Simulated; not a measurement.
Run report: Al, single-point calculation (part 2 of 2)

Continued. System: Al (slab, 26 atoms in the cell). Method: DFT, PBEsol, plane waves, PAW, spin-polarised; cutoff 420 eV, 2×12×1 k-mesh, Gaussian smearing of 0.1 eV, collinear spins. The structure derives from an entry of the Crystallography Open Database. Some settings of this run were made unusual or wrong on purpose.

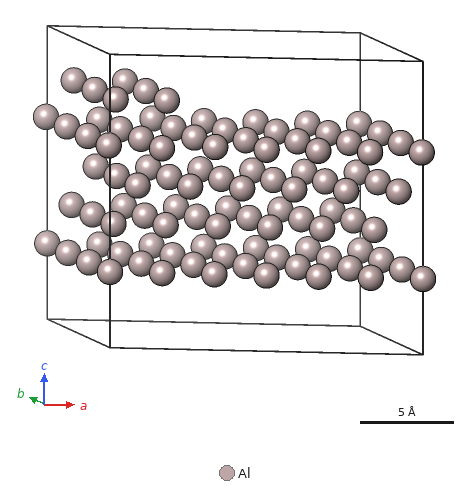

Figure 1. The structure as given in the input (spheres-only view of the 1 × 3 repeat of the cell, with the vacuum cut short, seen slightly off an axis). An atom can appear more than once, as a periodic image.

```
the search or the solves at the SCF's close seem to have found levels that the self-consistency loop had missed (the run counts 1). By its estimate they hold under 1e-12 electrons; where the run keeps them, the occupations were computed again with them
WARN: the starting moments were not kept: the SCF closed with an absolute magnetisation of 2.0e-5 μB, where they sum to 15 μB in size (26 sites). That is at most 0.1 of that sum. Measured as dr2_m measures the in/out step, that magnetisation stands 7.1e-12 eV from none, at or under the dr2_threshold of 1.0e-7 eV: it is no larger than a step whose dr2_m would equal this threshold. The system may hold no moment; this SCF shows only that its start led to no more than that. To try another start: raise the starting moments (crystal.atoms[].spin, magnetization.per_species, magnetization.initial_magnetization, or on a non-collinear deck that types none of these the spinor_matrix: blocks that start its atoms; where the total moment is fixed, keep their sum and leave initial_magnetization as it is; typed ones take the place of any that the run laid by itself, positive ones on a crystal's lanthanoids without a Hubbard term where scf.initial_density.shell_occupations: [] is typed) or, if the notice of its spin-set hold's release reads "site moments contracting" or "site moments show no strong build", lengthen the hold (scf.mixing.spin_hold: { on: { confirm: 4 } }). Each may lead to a state that holds a moment. A second SCF, from the converged charge density, with the starting moments and any scf.initial_density.shell_occupations laid on it anew, would have followed, and was not run: the deck does not ask for one (magnetization.retry_lost_moments is false, the default). To let it run, set magnetization.retry_lost_moments: true and run the deck again, where that key's refused combinations let it; where memory then withholds it, that run's warning says so.
SCF converged after 17 iterations
Magnetization: -0.0000 μB (39.0000 up, 39.0000 down)
Absolute magnetization: 0.0000 μB (∫|ρ↑−ρ↓|, with the PAW one-centre terms)
Spin contamination: 0.0000 ħ² per cell (⟨S²⟩ above its minimum at these occupations)
Per-site moments (μB) at R_I (Å): [(-1.1383049632367769e-7, 1.1712728116063518), (2.126160597474945e-8, 1.1673137420184165), (1.3242982456326473e-7, 1.1488404584022274), (1.7319109872523717e-7, 1.1712728115241833), (-9.129041144341987e-8, 1.1712728115241835), (1.552628458739487e-7, 1.1513260101789213), (-3.7517004162104284e-7, 1.1712728115241833), (3.325055638648314e-8, 1.1618048591515273), (2.4383443223689427e-8, 1.1614970854807227), (6.390617938053978e-9, 1.1712728116063518), (-1.0850912863035378e-7, 1.1614970854807227), (-1.003601282550804e-7, 1.1616184566146062), (-1.7081021609266405e-7, 1.171272811524184), (-9.478072293498671e-8, 1.1563980274280612), (-1.5683799304524254e-7, 1.1563980274280612), (-1.1390084529025047e-7, 1.171272811524184), (4.472546452294021e-8, 1.1641432526424598), (8.530481032456364e-9, 1.1669760228041428), (1.155675821816699e-7, 1.1569961095916348), (-5.391817128856104e-8, 1.1292908304558051), (2.5181863111194796e-8, 1.1171724232854316), (-2.628424943135668e-8, 1.1560845700126219), (-2.3236382634768902e-8, 1.1604862295610827), (-2.589101232332243e-7, 1.1605422647509274), (1.7397326550367992e-6, 1.1292908304558051), (-3.88697616678419e-7, 1.1171724232854316)]
Free energy (F): -13632.671595 eV
Harris-Foulkes:  -13632.671595 eV  (|F-HF|=2.00e-11)
Internal energy: -13632.624820 eV  (E = F + TS)
E sigma→0 (E₀):  -13632.648208 eV
Entropy (-TS):   -0.046775 eV (-1.799 meV/atom)
Fermi energy:    1.699523 eV
Dipole field:    D = -0.000999 V/Å  (p = -0.004920 e·Å, saw-weighted, corrected)
Work function:   Φ+ = 4.1501 eV   Φ− = 4.1288 eV
Levels:          The Fermi level and band energies are counted from a zero that moves with the ramp; work functions are not
Vacuum region:   at the solve's end the planar-averaged density reaches 1.44e-5 e/Å³ inside the ramp window [0.7194, 0.8534] (bound 1e-5 e/Å³)
--- Per-component energies (eV) ---
  E_band       = -196.684876
  E_kinetic    = 577.383034
  E_local      = -12429.155028  (includes V_loc(G=0)·N_el)
  E_nonlocal   = 273.329628
  E_hartree    = 6109.305274
  E_xc         = -1012.860049
  E_vxc        = -742.725476  (∫ρ·V_xc dr)
  E_paw        = -11822.437146  (= ΣΔE_a)
  E_vpaw       = -94.074336  (= ΣTr[D̂ρ^β])
  E_aug_tail   = -0.000064  (compensation charges beyond the density's cutoff)
  E_efield     = 0.000002  (sawtooth field / dipole correction)
  E_vefield    = -0.053048  (∫n·V_field dr)
  E_ewald      = 4671.311912
  E_core_change = 0.497615  (= ΣΔE_core)
  E_smearing   = -0.046775  (= −TS)
  E_closure    = -0.000000  (closes the sum)
  Σ components = -13632.671595   (vs F -13632.671595, Δ=0.00e0)
--- Forces (eV/Å), atoms counted from 1 ---
  atom   1  Al     0.03616354     0.02087903    -0.04769328
  atom   2  Al     0.05949164     0.03434751     0.02960579
  atom   3  Al    -0.00937345    -0.00541176    -0.00052860
  atom   4  Al     0.02021450     0.01167085    -0.06991646
  atom   5  Al    -0.01784048    -0.01030021     0.07599979
  atom   6  Al     0.00454039     0.00262140    -0.00113558
  atom   7  Al    -0.06769999    -0.03908661    -0.04669179
  atom   8  Al    -0.04287715    -0.02475513     0.03853310
  atom   9  Al    -0.00255940    -0.00147767     0.00145249
  atom  10  Al     0.04306191     0.02486180    -0.03848800
  atom  11  Al    -0.01815595    -0.01048234     0.05339081
  atom  12  Al     0.00111027     0.00064101    -0.00207732
  atom  13  Al     0.01436076     0.00829119    -0.05343609
  atom  14  Al    -0.00160030    -0.00092394     0.02344020
  atom  15  Al    -0.00087136    -0.00050308    -0.00203621
  atom  16  Al    -0.01868077    -0.01078535    -0.03174261
  atom  17  Al    -0.00887646    -0.00512482     0.05538611
  atom  18  Al     0.01356021     0.00782899     0.00393892
  atom  19  Al    -0.00553667    -0.00319660     0.01538698
  atom  20  Al     0.00205010     0.00118363    -0.00103244
  atom  21  Al    -0.00537430    -0.00310286    -0.00364003
  atom  22  Al     0.00142157     0.00082074     0.00487128
  atom  23  Al     0.00015819     0.00009133    -0.00127221
  atom  24  Al     0.00098098     0.00056637    -0.00174192
  atom  25  Al     0.00228483     0.00131914     0.00390608
  atom  26  Al     0.00004737     0.00002735    -0.00447322
  max |Σ_I F_I| component: 5.79e-6 eV/Å
--- Band table (eV; the first three rows and the last of 22) ---
  k-point 0 ↑: bands = ["-9.2341", "-8.5917", "-8.5420", "-8.2814", "-7.6985", "-7.5198", "-6.9739", "-6.5539", "-6.5303", "-6.2455", "-6.0120", "-5.5702", "-5.5548", "-5.2859", "-4.4217", "-4.1314", "-3.8668", "-3.7095", "-3.3097", "-3.2779", "-3.2371", "-2.7489", "-2.3218", "-2.2220", "-1.8476", "-1.6989", "-1.4342", "-1.1766", "-0.9847", "-0.6941", "-0.4948", "0.1804", "0.7413", "0.7599", "1.0908", "1.3313", "1.4115", "1.5883", "1.6048", "1.8482", "2.1058", "2.2834", "2.5160", "3.3492", "3.4154", "3.6212", "3.7975", "3.8647", "3.9781", "4.1141", "4.3177", "4.3870", "5.1662", "5.3071", "5.5787", "5.7185", "5.8915", "5.9673", "6.0594", "6.3933", "6.4550", "6.5524", "6.5673", "6.7059", "6.8311", "7.0323", "7.1048", "7.4465", "7.4505", "7.6206", "7.6462", "7.8048", "7.8228"]
  k-point 1 ↑: bands = ["-9.0650", "-8.7301", "-8.1640", "-8.0293", "-7.7559", "-7.1752", "-7.0386", "-6.7835", "-6.2466", "-6.0133", "-5.7774", "-5.6574", "-5.1869", "-4.7790", "-4.5060", "-4.0753", "-3.9940", "-3.7920", "-3.3394", "-3.1054", "-3.0258", "-2.5458", "-2.1445", "-1.8594", "-1.6939", "-1.5550", "-1.2325", "-1.0473", "-0.8906", "-0.5180", "-0.0319", "0.1745", "0.4020", "0.5962", "1.0846", "1.1515", "1.3662", "1.5744", "1.9938", "2.2035", "2.4698", "2.6033", "2.8470", "3.1866", "3.3571", "3.6505", "3.8261", "4.0920", "4.3385", "4.5456", "4.6457", "4.8799", "5.1349", "5.2689", "5.3529", "5.4957", "5.6577", "5.7439", "5.8772", "5.9114", "6.0904", "6.2550", "6.3450", "6.5065", "6.5260", "6.5881", "6.6936", "6.8056", "6.9071", "6.9342", "7.1001", "7.2000", "7.3578"]
  k-point 2 ↑: bands = ["-8.5633", "-8.5545", "-7.7218", "-7.5060", "-7.2200", "-7.2001", "-6.6273", "-6.2271", "-6.0972", "-5.8983", "-5.2086", "-4.8344", "-4.5618", "-4.5365", "-4.3746", "-3.8075", "-3.5863", "-3.5519", "-3.2139", "-2.9863", "-2.2214", "-2.0611", "-2.0518", "-1.4810", "-1.1560", "-0.9780", "-0.7674", "-0.7252", "-0.2252", "0.0023", "0.0782", "0.2494", "0.4767", "0.7603", "1.2038", "1.5711", "1.8102", "1.9104", "2.1195", "2.4871", "2.7290", "2.8699", "2.9885", "3.0766", "3.3225", "3.8134", "3.8919", "3.9474", "4.1999", "4.2628", "4.3090", "4.4134", "4.5195", "4.6167", "4.6787", "4.9823", "5.1874", "5.2880", "5.4202", "5.5060", "5.5454", "5.6102", "5.6543", "5.7934", "5.8663", "5.9880", "6.0800", "6.1611", "6.2965", "6.3621", "6.4295", "6.6338", "6.7711"]
  k-point 10 ↓: bands = ["-4.7364", "-4.7293", "-4.1223", "-4.1052", "-4.0642", "-4.0637", "-3.8120", "-3.8034", "-3.2552", "-3.2460", "-3.0738", "-3.0725", "-2.5702", "-2.5284", "-2.1783", "-2.1377", "-2.1330", "-2.1318", "-1.8671", "-1.8462", "-1.6936", "-1.6391", "-1.3341", "-1.2872", "-1.0442", "-1.0264", "-0.9313", "-0.8879", "-0.2464", "0.0325", "0.1878", "0.2189", "0.4731", "0.5419", "0.8281", "0.8429", "0.9643", "0.9682", "1.1269", "1.1471", "1.2466", "1.2670", "1.6411", "1.7135", "2.0582", "2.0792", "2.1562", "2.2649", "2.5606", "2.5802", "2.7145", "2.7181", "2.9259", "2.9579", "3.1097", "3.1151", "3.3272", "3.3607", "3.5973", "3.7441", "3.8151", "3.9719", "4.5462", "4.5576", "4.9555", "5.0453", "5.0963", "5.2103", "5.3728", "5.4087", "5.4500", "5.4972", "5.5587"]
```

What the run reported

```json
{"quantity": "outcome", "value": "converged"}
{"quantity": "electrons treated", "value": "78"}
{"quantity": "free energy", "value": "−13632.6716 eV"}
{"quantity": "Fermi energy", "value": "1.700 eV"}
{"quantity": "gap on the k-point mesh", "value": "none (metallic)"}
{"quantity": "net moment of the cell", "value": "0.00 μB"}
{"quantity": "integrated absolute moment", "value": "0.00 μB"}
{"quantity": "largest force (length of the vector)", "value": "0.091 eV/Å"}
{"quantity": "hardware", "value": "4 threads of Arm Neoverse V2, 24 GiB of memory available, shared host"}
{"quantity": "wall time", "value": "86 s (CPU time 5.6 min)"}
{"quantity": "peak memory", "value": "2.1 GiB"}
```

The input was spoiled on purpose: a spin that needn't suit the system (`magnetization`). The run converged; whether the setting changed the result can't be told without a sound run beside it. The program warns: starting moments were lost or changed; the density in the vacuum is higher than it should be, so vacuum levels may be off.
